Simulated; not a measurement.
Structure data:

```
W S
1.0
     3.40654    0.00000    0.00000
    -1.70327    2.95015    0.00000
     0.00000    0.00000   12.62551
W S
2 4
Direct
  0.33333 0.66667 0.25000
  0.66667 0.33333 0.75000
  0.33333 0.66667 0.62029
  0.66667 0.33333 0.12029
  0.33333 0.66667 0.87971
  0.66667 0.33333 0.37971
```

Q: What crystal do these data define?

A: The formula is WS2. The structure has P6_3/mmc (No. 194) symmetry and a primitive hexagonal lattice. Its structure type: 2H molybdenite (MoS₂) type. With Z = 2, the cell contains 2 W, 4 S. W is linked to six S in a trigonal prismatic arrangement at 2.56 Å. The S atoms are each bonded to three W in a trigonal pyramidal arrangement at 2.56 Å. Some metal-metal contacts may not be counted. The contacts within bonding distance build WS2 layers parallel to (001).

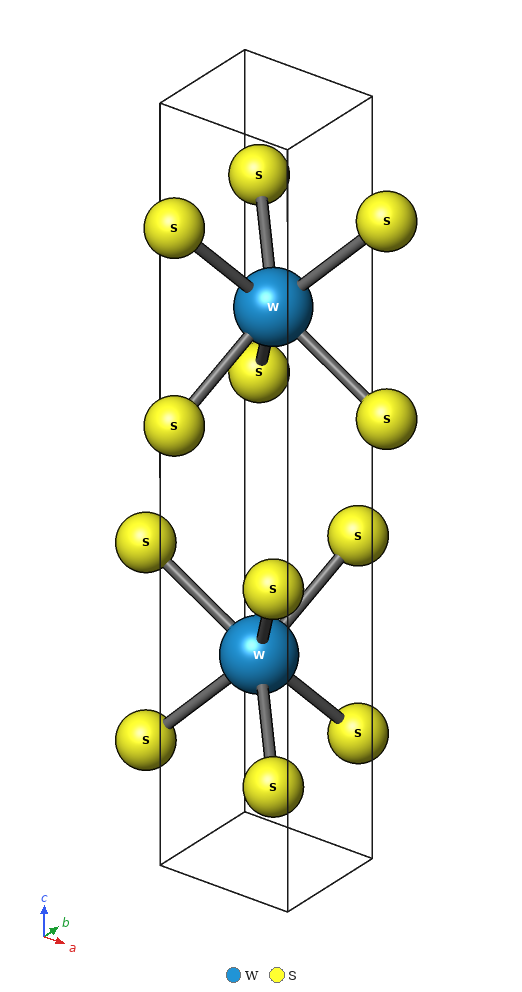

We look at a ball-and-stick model of the crystal slightly off an axis. The frame is the conventional unit cell; atoms at its boundary are shown with their periodic copies. Some atoms of the next cells are drawn as well. Colours: tungsten blue, sulfur yellow.

Provenance: a structure as deposited in the Crystallography Open Database. The cell was then strained or its atoms displaced on purpose. It was run through an electronic-structure code as a DFT input.

At this level of theory the run's own cell isn't at rest (stretched, at -21 GPa and forces up to 2.2 eV/Å), so its distances can differ from those at equilibrium, the more so the softer the solid.

A run of the PBE+D3(BJ) single point behind this (6 atoms in its input) took 5.2 s of wall time on 2 threads of Arm Neoverse V2, with a peak memory of 0.48 GiB. Command: `dft run input.yaml --threads 2 --pin off --max-ram 5120MiB --backend cpu --events-out ev --progress --plain --runs-dir out`. The host was shared, so the time is rough. The program was a development build.
